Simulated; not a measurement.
System: AlNi3.

Input file:

```
crystal:
  lattice:
    - [3.5717435354, 0.0, 0.0]
    - [0.0, 3.5717435354, 0.0]
    - [0.0, 0.0, 3.5717435354]
  atoms:
    - { symbol: Al, position: [0.0, 0.0, 0.0] }
    - { symbol: Ni, position: [0.5, 0.5, 0.0], spin: 0.31 }
    - { symbol: Ni, position: [0.5, 0.0, 0.5], spin: 0.31 }
    - { symbol: Ni, position: [0.0, 0.5, 0.5], spin: 0.31 }
basis:
  ecutwfc: 420
kpoints:
  mp_grid: { grid: [12, 12, 12] }
hamiltonian:
  xc: pbe
scf:
  occupations: { method: gaussian, width: 0.1 }
output:
  forces: true
  stress: true
  eigenvalues: true
  populations: true
  write_density: true
  write_potential: true
  elf: true
  volumetric_format: npy
magnetization:
  spin_polarized: true
relax:
  adjacent_minimum: "off"
  f_tol: 0.01
  max_steps: 60
  cell: { stress_tol: 0.1 }
```

Command:

```sh
dft run input.yaml --threads 1 --pin off --max-ram 2560MiB --backend cpu --events-out ev --progress --plain --runs-dir out
```

Below, planes, directions and counts refer to the conventional cell (a = 3.57 Å, b = 3.57 Å, c = 3.57 Å, α = 90.00°, β = 90.00°, γ = 90.00°).

The fields are those of the relaxed geometry.

Space group Pm-3m; a cell that goes back to a database of computed crystals (as listed there, or changed since), not necessarily the ambient phase; spin-polarised.

The calculation used an electronic-structure code, DFT PBE, scalar-relativistic, plane waves, PAW.

### What will maps of the valence pseudo-density and electron localisation function show?

Al–Ni (2.52 Å): ρ is about 0.29 e/Å³ halfway; the ELF is about 0.40 at the midpoint.

### Metal or insulator at this level of theory?

It is metallic or semimetallic at this level of theory: no gap opens.

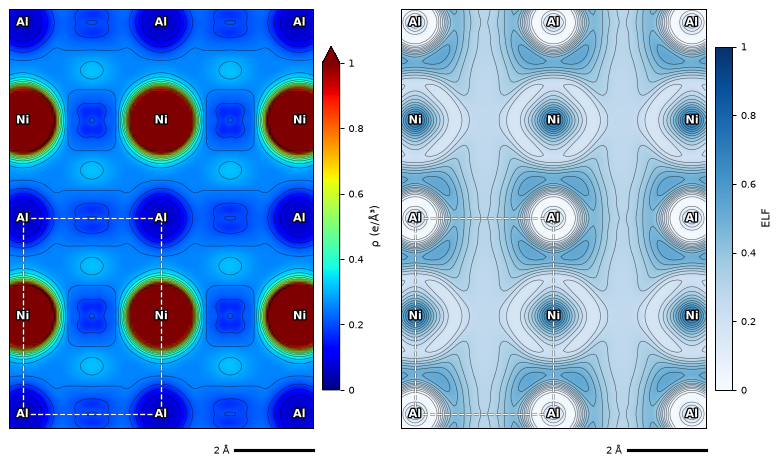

Computed valence pseudo-density and electron localisation function on the (101) plane of the conventional cell, in this order. 

The PBE cell relaxation behind this (4 atoms in its input) took 1.8 min on one thread of Intel Xeon at 2.7 GHz, with a peak memory of 0.52 GiB. The host was shared with other jobs. The program was a development build.
